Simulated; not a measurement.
**Two runs on Mo**

System: Mo (Im-3m, 1 atom in the cell).
Method of run A: DFT PBEsol, scalar-relativistic, plane waves, PAW, no spin polarisation.

The structure derives from an entry of the Crystallography Open Database. Text and figures count atoms from 1; the logs count them from 0 in places.

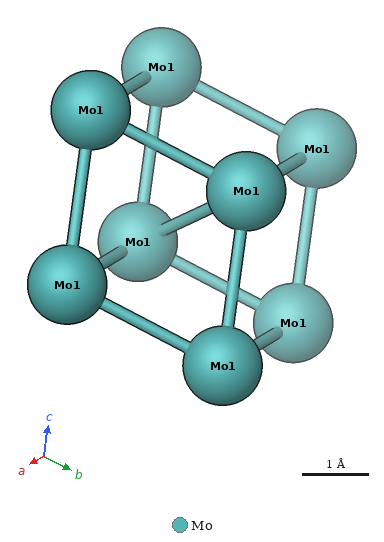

**Figure 1.** The structure (ball-and-stick view of the cell of the calculation, seen slightly off an axis; atoms are numbered from 1 in the order of the input). An atom can appear more than once, as a periodic image.

## Input, run A
```yaml
crystal:
  lattice:
    - [-1.5646534271, 1.5646534271, 1.5646534271]
    - [1.5646534271, -1.5646534271, 1.5646534271]
    - [1.5646534271, 1.5646534271, -1.5646534271]
  atoms:
    - { symbol: Mo, position: [0.0, 0.0, 0.0] }
basis:
  ecutwfc: 420
kpoints:
  mp_grid: { grid: [30, 30, 30] }
hamiltonian:
  xc: pbesol
scf:
  occupations: { method: gaussian, width: 0.15 }
output:
  forces: true
  stress: true
  eigenvalues: true
```

Launched with:
```bash
dft run input.yaml --threads 1 --pin off --max-ram 2560MiB --backend cpu --events-out ev --progress --plain --runs-dir out
```

Hardware: 1 thread of Intel Xeon @ 2.50GHz (Skylake/Cascade Lake), 189 GiB of memory available, shared host.

## Output, shortened to warnings, some set-up lines, iterations and results (run A)
```
Basis set: ecut = 420 eV, 321 PW (Γ), exchange–correlation on 40×40×40 points (8 copies of the dense FFT grid, shifted against one another)
Symmetry: 48 space group operations
k-points: 752 of 27000
Initial density: superposition of atomic densities (neutral atoms: chi_scale 0, normalization atom), corrected by the library's trained network
[...]
SCF iter   1: F=—  HF=-4897.475422 eV  |F-HF|=—  |Δ(HF+E_count)|=         —  Δρ=6.03e-3  dr2=3.86e-3  ethr=1.77e-3  ⟨swp⟩=5.0  Hψ=46537  notcnv=0
SCF iter   2: F=—  HF=-4897.474097 eV  |F-HF|=—  |Δ(HF+E_count)|=   1.32e-3  Δρ=2.22e-3  dr2=1.99e-4  ethr=2.75e-5  ⟨swp⟩=2.3  Hψ=17883  notcnv=0
SCF iter   3: F=—  HF=-4897.474079 eV  |F-HF|=—  |Δ(HF+E_count)|=   1.88e-5  Δρ=8.98e-4  dr2=3.11e-5  ethr=1.42e-6  ⟨swp⟩=1.0  Hψ=8333  notcnv=0
SCF iter   4: F=—  HF=-4897.474079 eV  |F-HF|=—  |Δ(HF+E_count)|=   1.37e-7  Δρ=4.40e-5  dr2=9.38e-8  ethr=2.22e-7  ⟨swp⟩=1.5  Hψ=10468  notcnv=0
SCF iter   5: F=-4897.474079 eV  HF=-4897.474079 eV  |F-HF|=1.07e-9  |Δ(HF+E_count)|=   6.21e-8  Δρ=5.23e-6  dr2=2.21e-9  ethr=6.70e-10  ⟨swp⟩=2.0  Hψ=11050  notcnv=0
SCF iter   6: F=-4897.474079 eV  HF=-4897.474079 eV  |F-HF|=9.09e-13  |Δ(HF+E_count)|=  3.87e-10  Δρ=8.63e-7  dr2=4.13e-11  ethr=1.58e-11  ⟨swp⟩=1.9  Hψ=25339  notcnv=0
SCF 1 converged in 6 iterations: F = -4897.474079 eV  dr2 = 4.13e-11
SCF converged after 6 iterations
Free energy (F): -4897.474079 eV
Harris-Foulkes:  -4897.474079 eV  (|F-HF|=9.09e-13)
Internal energy: -4897.467686 eV  (E = F + TS)
E sigma→0 (E₀):  -4897.470882 eV
Entropy (-TS):   -0.006393 eV (-6.393 meV/atom)
Fermi energy:    21.468695 eV
--- Per-component energies (eV) ---
  E_band       = -49.667468
  E_kinetic    = 441.637418
  E_local      = -770.609252  (includes V_loc(G=0)·N_el)
  E_nonlocal   = 144.562332
  E_hartree    = 254.411625
  E_xc         = -182.723215
  E_vxc        = -228.895103  (∫ρ·V_xc dr)
  E_paw        = -3143.838574  (= ΣΔE_a)
  E_vpaw       = -145.186339  (= ΣTr[D̂ρ^β])
  E_aug_tail   = 0.000041  (compensation charges beyond the density's cutoff)
  E_ewald      = -1641.117361
  E_core_change = 0.209299  (= ΣΔE_core)
  E_smearing   = -0.006393  (= −TS)
  E_closure    = -0.000000  (closes the sum)
  Σ components = -4897.474079   (vs F -4897.474079, Δ=0.00e0)
--- Forces (eV/Å), atoms counted from 1 ---
  atom   1  Mo    -0.00000000     0.00000000     0.00000000
  max |Σ_I F_I| component: 5.96e-32 eV/Å
--- Stress (GPa, compression-positive) ---
        0.070544      -0.000000       0.000000
        0.000000       0.070544      -0.000000
        0.000000       0.000000       0.070544
  P = ⅓ Tr σ = 0.0705 GPa (0.705 kbar)
```

For run B the input was changed thus:
```diff
-  mp_grid: { grid: [30, 30, 30] }
+  mp_grid: { grid: [26, 26, 26] }
+  write_density: true
+  write_potential: true
+  elf: true
+  volumetric_format: npy
```

What does this change do to the results?

The free energy of run B is 0.29 meV per atom higher, which measures how much it depends on this numerical setting. The number of SCF iterations is the same. The irreducible k-points go from 752 to 511.

## Output, shortened to warnings, some set-up lines, iterations and results (run B)
```
Basis set: ecut = 420 eV, 321 PW (Γ), exchange–correlation on 40×40×40 points (8 copies of the dense FFT grid, shifted against one another)
Symmetry: 48 space group operations
k-points: 511 of 17576
Initial density: superposition of atomic densities (neutral atoms: chi_scale 0, normalization atom), corrected by the library's trained network
[...]
SCF iter   1: F=—  HF=-4897.475130 eV  |F-HF|=—  |Δ(HF+E_count)|=         —  Δρ=5.96e-3  dr2=3.82e-3  ethr=1.77e-3  ⟨swp⟩=5.0  Hψ=31616  notcnv=0
SCF iter   2: F=—  HF=-4897.473803 eV  |F-HF|=—  |Δ(HF+E_count)|=   1.33e-3  Δρ=2.19e-3  dr2=1.92e-4  ethr=2.73e-5  ⟨swp⟩=2.3  Hψ=12252  notcnv=0
SCF iter   3: F=—  HF=-4897.473785 eV  |F-HF|=—  |Δ(HF+E_count)|=   1.81e-5  Δρ=8.87e-4  dr2=3.02e-5  ethr=1.37e-6  ⟨swp⟩=1.0  Hψ=5626  notcnv=0
SCF iter   4: F=—  HF=-4897.473785 eV  |F-HF|=—  |Δ(HF+E_count)|=   1.91e-8  Δρ=4.31e-5  dr2=8.80e-8  ethr=2.15e-7  ⟨swp⟩=1.6  Hψ=7645  notcnv=0
SCF iter   5: F=-4897.473785 eV  HF=-4897.473785 eV  |F-HF|=7.90e-10  |Δ(HF+E_count)|=   5.93e-8  Δρ=5.16e-6  dr2=1.88e-9  ethr=6.28e-10  ⟨swp⟩=2.1  Hψ=7348  notcnv=0
SCF iter   6: F=-4897.473785 eV  HF=-4897.473785 eV  |F-HF|=1.82e-12  |Δ(HF+E_count)|=  2.30e-10  Δρ=7.63e-7  dr2=2.82e-11  ethr=1.34e-11  ⟨swp⟩=4.3  Hψ=26685  notcnv=0
SCF 1 converged in 6 iterations: F = -4897.473785 eV  dr2 = 2.82e-11
SCF converged after 6 iterations
Free energy (F): -4897.473785 eV
Harris-Foulkes:  -4897.473785 eV  (|F-HF|=1.82e-12)
Internal energy: -4897.467368 eV  (E = F + TS)
E sigma→0 (E₀):  -4897.470577 eV
Entropy (-TS):   -0.006417 eV (-6.417 meV/atom)
Fermi energy:    21.454374 eV
--- Per-component energies (eV) ---
  E_band       = -49.671004
  E_kinetic    = 441.634231
  E_local      = -770.601295  (includes V_loc(G=0)·N_el)
  E_nonlocal   = 144.561485
  E_hartree    = 254.407907
  E_xc         = -182.723652
  E_vxc        = -228.895638  (∫ρ·V_xc dr)
  E_paw        = -3143.838024  (= ΣΔE_a)
  E_vpaw       = -145.185786  (= ΣTr[D̂ρ^β])
  E_aug_tail   = 0.000041  (compensation charges beyond the density's cutoff)
  E_ewald      = -1641.117361
  E_core_change = 0.209299  (= ΣΔE_core)
  E_smearing   = -0.006417  (= −TS)
  E_closure    = 0.000000  (closes the sum)
  Σ components = -4897.473785   (vs F -4897.473785, Δ=0.00e0)
--- Forces (eV/Å), atoms counted from 1 ---
  atom   1  Mo    -0.00000000     0.00000000     0.00000000
  max |Σ_I F_I| component: 6.57e-32 eV/Å
--- Stress (GPa, compression-positive) ---
        0.103035       0.000000      -0.000000
        0.000000       0.103035       0.000000
        0.000000      -0.000000       0.103035
  P = ⅓ Tr σ = 0.1030 GPa (1.030 kbar)
```

## The two runs side by side

| quantity | run A | run B |
| --- | --- | --- |
| outcome | converged | converged |
| free energy per atom (eV) | −4897.4741 | −4897.4738 |
| energy per atom, smearing taken to zero (eV) | −4897.4709 | −4897.4706 |
| gap on the mesh (eV) | 0.00 | 0.00 |
| pressure (GPa) | 0.07 | 0.10 |
| largest force (eV/Å) | 0.000 | 0.000 |
| SCF iterations | 6 | 6 |
| irreducible k-points | 752 | 511 |
| plane waves at Γ | 321 | 321 |
| wall time (shared host) | 13 s | 13 s |
